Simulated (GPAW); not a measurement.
```
Br K
1.0
     4.04350    0.00000    0.00000
     0.00000    4.04350    0.00000
     0.00000    0.00000    4.04350
Br K
1 1
Cartesian
  2.0217 2.0217 2.0217
  0.0000 0.0000 0.0000
```

Space group Pm-3m; a cell that goes back to a database of computed crystals (as listed there, or changed since), not necessarily the ambient phase; computed pressure about −3 GPa in this cell.

Computed with Kohn-Sham DFT of a periodic cell, LDA, GPAW PAW data sets (gpaw-data 1.2.1) (GPAW).

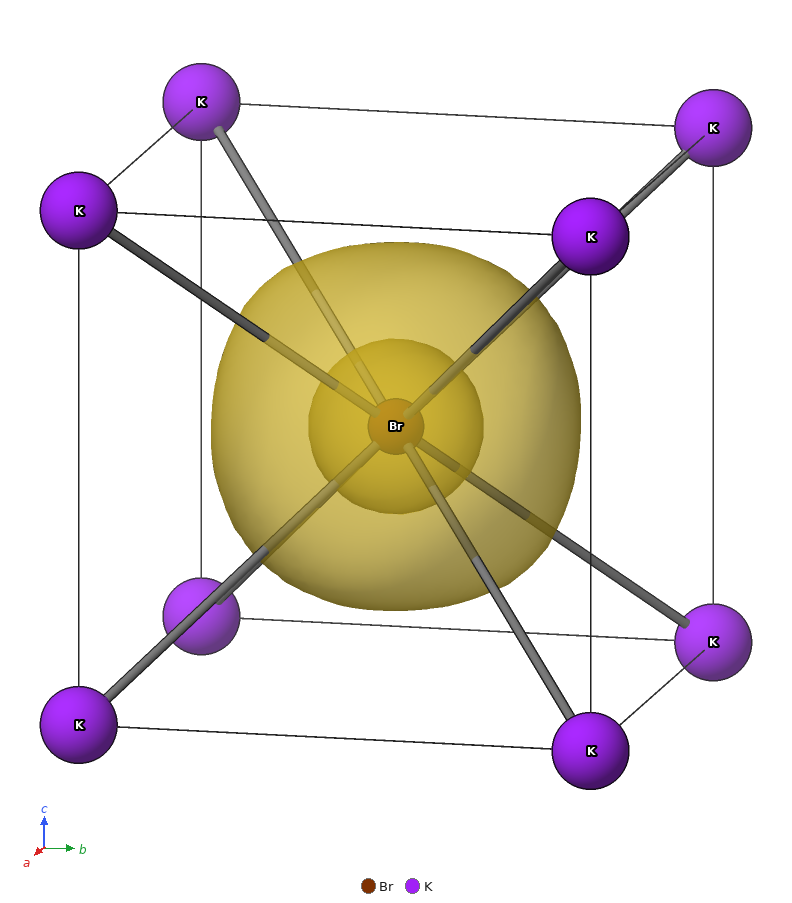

KBr. Isosurface of the electron localisation function at 0.65 (yellow), seen slightly off an axis. Only the valence region is drawn (cores and ρ < 0.01 e/Å³ removed). Sticks mark near contacts.

In a PAW calculation such maps are meaningful between the atoms, not at the nuclei.

**Identify the bonds, lone pairs and shells in this picture.**

The surface consists of one region wrapped around Br (its valence shell), counted in one cell of 2 atoms. Any copies at cell faces, edges or corners count once. Along the contacts the grid gives the following. K–Br (3.50 Å): the ELF is about 0.10 at the midpoint (an ionic contact with no shared pair).

The LDA single point behind this (2 atoms in its input) needed 11 s on one thread of Arm Neoverse V1. The host was shared with other jobs.
